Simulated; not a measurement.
**Y$_{2}$Al$_{3}$Si$_{2}$: density, localisation and related maps**

The calculation's input:

```
crystal:
  lattice:
    - [5.11, -2.0177, 0.0]
    - [5.11, 2.0177, 0.0]
    - [-1.30337, 0.0, 6.48737]
  atoms:
    - { symbol: "Y", position: [0.6202, 0.6202, 0.323] }
    - { symbol: "Y", position: [0.3798, 0.3798, 0.677] }
    - { symbol: Al, position: [0.3058, 0.3058, 0.1342] }
    - { symbol: Al, position: [0.6942, 0.6942, 0.8658] }
    - { symbol: Al, position: [0.0, 0.0, 0.0] }
    - { symbol: Si, position: [0.0931, 0.0931, 0.6403] }
    - { symbol: Si, position: [0.9069, 0.9069, 0.3597] }
basis:
  ecutwfc: 420
kpoints:
  mp_grid: { grid: [10, 10, 6] }
hamiltonian:
  xc: pbe
scf:
  occupations: { method: gaussian, width: 0.1 }
output:
  forces: true
  stress: true
  eigenvalues: true
  write_density: true
  write_potential: true
  elf: true
  volumetric_format: npy
relax:
  adjacent_minimum: "off"
  f_tol: 0.01
  max_steps: 80
  cell: { stress_tol: 0.05 }
```

Launched as:

```sh
dft run input.yaml --threads 1 --pin off --max-ram 2560MiB --backend cpu --events-out ev --progress --plain --runs-dir out
```

Below, planes, directions and counts refer to the conventional cell (a = 10.20 Å, b = 4.05 Å, c = 6.63 Å, α = 90.00°, β = 101.06°, γ = 90.00°).

The fields are those of the run's last geometry, not of the input's.

Space group C2/m; started from the database_12 prototype, which need not be the ambient phase; computed without spin polarisation.

Computed with DFT PBE, scalar-relativistic, plane waves, PAW.

The density is the valence pseudo-density of a PAW calculation; it isn't the true density close to the nuclei.

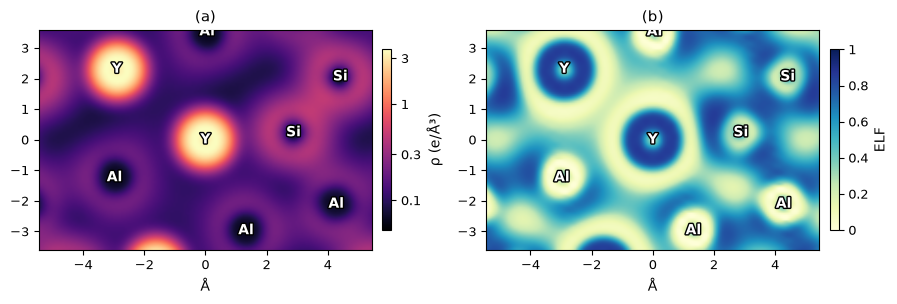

Figure 1. (a) valence electron density; (b) ELF on the (010) plane of the conventional cell.

> What does the map show?

The plane passes through Y, Al and Si nuclei. Si–Si (2.38 Å): the density is about 0.47 e/Å³ at the midpoint; the ELF peaks at about 0.80 between the atoms. Y–Si (2.89 Å): ρ is about 0.22 e/Å³ halfway; the ELF peaks at about 0.80 in the valence shell of Si, 0.9 Å from its nucleus, and drops to about 0.15 between the two atoms. Al–Si (2.73 Å): the density is about 0.27 e/Å³ at the midpoint; the ELF peaks at about 0.75 in the valence shell of Si, 1.0 Å from its nucleus, and is about 0.70 at the midpoint. Y–Al (3.21 Å): ρ at the midpoint is about 0.13 e/Å³; the ELF is about 0.20 at the midpoint (no shared electron pair shows on this line). Between the atoms the lowest density in this plane is 0.08 e/Å³. The features right at Y lie inside the PAW spheres, where the map follows smoothed inner orbitals and isn't to be read closely.

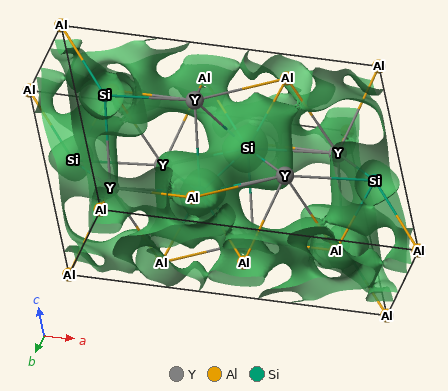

Figure 2. Isosurface of the electron localisation function at 0.6 (green), seen at an oblique angle. Core shells and regions of very low density are left out. Sticks mark near contacts.

> Identify the bonds, lone pairs and shells in this picture.

The ELF exceeds this value in one network that runs through the whole crystal, counted in one cell of 14 atoms. Regions shared between cells count once. Along the contacts the grid gives the following. Al–Si (2.61 Å): the ELF peaks at about 0.80 between the atoms.

> Does the calculation make it a metal, or give it a gap?

It has no gap at the Fermi level at this level of theory.

Cost: the PBE cell relaxation behind this (7 atoms in its input) took 2.6 min of wall time on one thread of Arm Neoverse V2, with a peak memory of 0.75 GiB. The host was shared, and the program was a development build.
